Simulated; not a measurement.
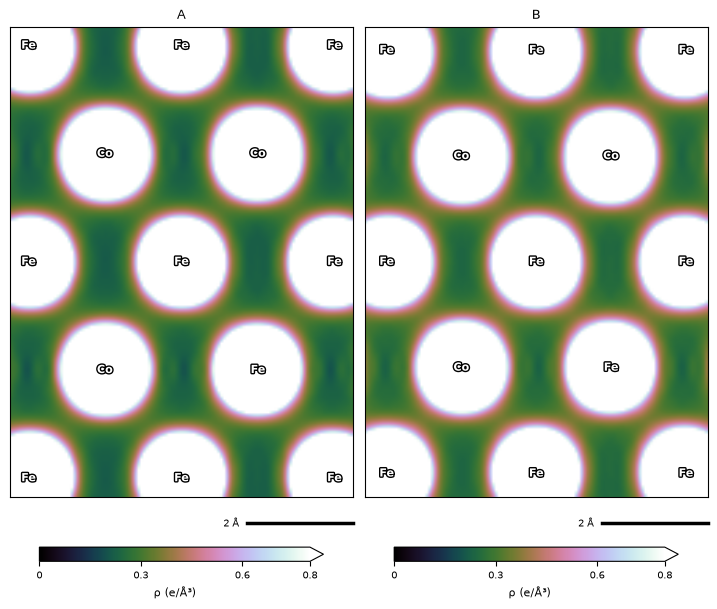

Fe₉Co₇. The valence electron density of two cells that differ in size, on the (011) plane of each (indices in the axes of the calculation cell), at one length scale and on one colour scale: A has 12.1 Å³ an atom and B 11.4.

Space group Pm-3m; a cell that goes back to a database of computed crystals (as listed there, or changed since), not necessarily the ambient phase; spin-polarised.

These are results of DFT PBEsol, scalar-relativistic, plane waves, PAW, not measurements.

Core electrons are frozen (PAW), and the valence fields are smoothed inside the atomic spheres.

The larger cell:

```xyz
16
Lattice="5.7905 0.0000 0.0000 0.0000 5.7905 0.0000 0.0000 0.0000 5.7905" Properties=species:S:1:pos:R:3 pbc="T T T"
Fe    4.3427    4.3427    4.3427
Fe    1.4479    4.3427    4.3427
Fe    1.4479    1.4479    1.4479
Fe    4.3427    1.4479    4.3427
Fe    4.3427    4.3427    1.4479
Fe    4.3427    1.4479    1.4479
Fe    1.4479    1.4479    4.3427
Fe    1.4479    4.3427    1.4479
Fe    0.0000    0.0000    0.0000
Co    0.0000    2.8953    2.8953
Co    2.8953    0.0000    0.0000
Co    2.8953    2.8953    0.0000
Co    2.8953    0.0000    2.8953
Co    0.0000    0.0000    2.8953
Co    2.8953    2.8953    2.8953
Co    0.0000    2.8953    0.0000
```

The smaller cell: a = 5.665 Å, b = 5.665 Å, c = 5.665 Å, α = 90.00°, β = 90.00°, γ = 90.00°.

**What does the compression do to the bonding and the properties?**

From the larger cell to the smaller, the shortest Fe–Fe contact goes from 2.51 to 2.45 Å, and the density at its midpoint from 0.33 to 0.36 e/Å³; Fe–Co goes from 2.51 to 2.45 Å, and the density at its midpoint from 0.32 to 0.35 e/Å³; the pressure goes from −17 to −6 GPa.

Of two timed runs behind this (PBEsol relaxation; inputs of 16 atoms), the shorter needed 42 s of wall time and the longer 45 s, on 4 threads of Intel Xeon 6975P-C (Granite Rapids). Launch command: `dft run input.yaml --threads 4 --pin off --max-ram 10240MiB --backend cpu --events-out ev --progress --plain --runs-dir out`. The hosts were shared with other jobs. The program was a development build.
